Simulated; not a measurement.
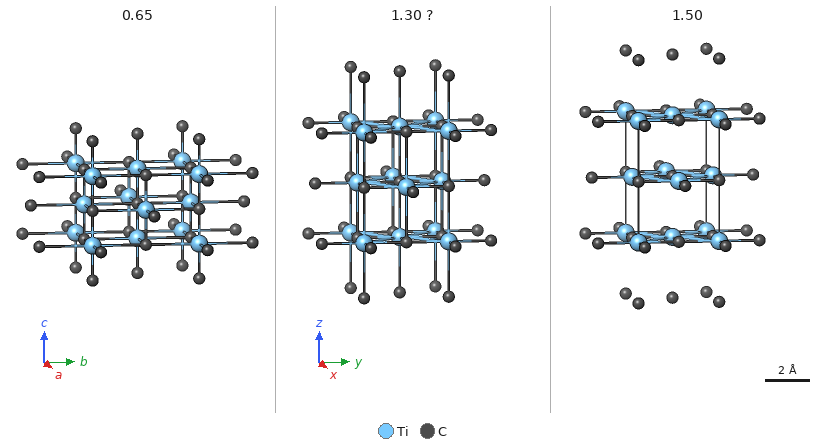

Energy scan for a crystal of TiC (Fm-3m), in which the ratio of the cell's length along z to its lengths across, counted as 1 for the reference, is changed at fixed volume (a tetragonal or Bain path), with the atoms kept at their fractional coordinates. x, y and z are the Cartesian axes of the input. Style: ball-and-stick. Shown: the conventional cell (4 times the calculation's cell), along the a axis, with a slight tilt. Lengths and directions refer to the drawn axes.

Computed with DFT r2SCAN, scalar-relativistic, plane waves, PAW. Set-up: plane-wave cutoff 500 eV; k-point mesh 20 × 20 × 20; occupations gaussian; smearing width 0.15 eV; no spin polarisation. Energies (free energies at the smearing named) are counted from the cell as listed in its source, which wasn't relaxed.

| axial ratio over its reference value | ΔE (meV/atom) |
| --- | --- |
| 0.650 | 2525 |
| 0.707 | 1564 |
| 0.780 | 720 |
| 0.850 | 275 |
| 0.920 | 65 |
| 0.960 | 15 |
| 1.000 | 0 |
| 1.050 | 19 |
| 1.100 | 70 |
| 1.200 | 248 |
| 1.300 | ? |
| 1.414 | 903 |
| 1.500 | 1252 |

### Fill in the missing row.

A straight line between the two neighbours gives 554 meV/atom. A cubic through the four nearest rows (1.100, 1.200, 1.414, 1.500) gives, with Lagrange weights, (−0.1815)(70) + (0.7103)(248) + (0.6922)(903) + (−0.2209)(1252) = 512 meV/atom. The calculation gives 512 meV/atom, so the cubic is right to the digits shown and the straight line 42 meV/atom too high, as the curve bends upwards here.

The whole profile:

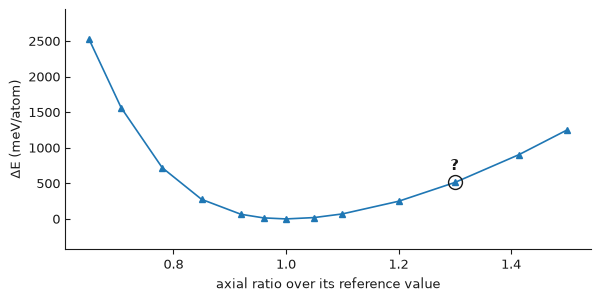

Cost: 13 of the runs behind this (r2SCAN single point; inputs of 2 atoms) took 11 to 34 s of wall time each (median 27 s), on one thread of Intel Xeon Platinum 8259CL (Skylake/Cascade Lake). Launch command: `dft run input.yaml --threads 1 --pin off --max-ram 2560MiB --backend cpu --events-out ev --progress --plain --runs-dir out`. The hosts were shared, so the times are rough. The program was a development build.
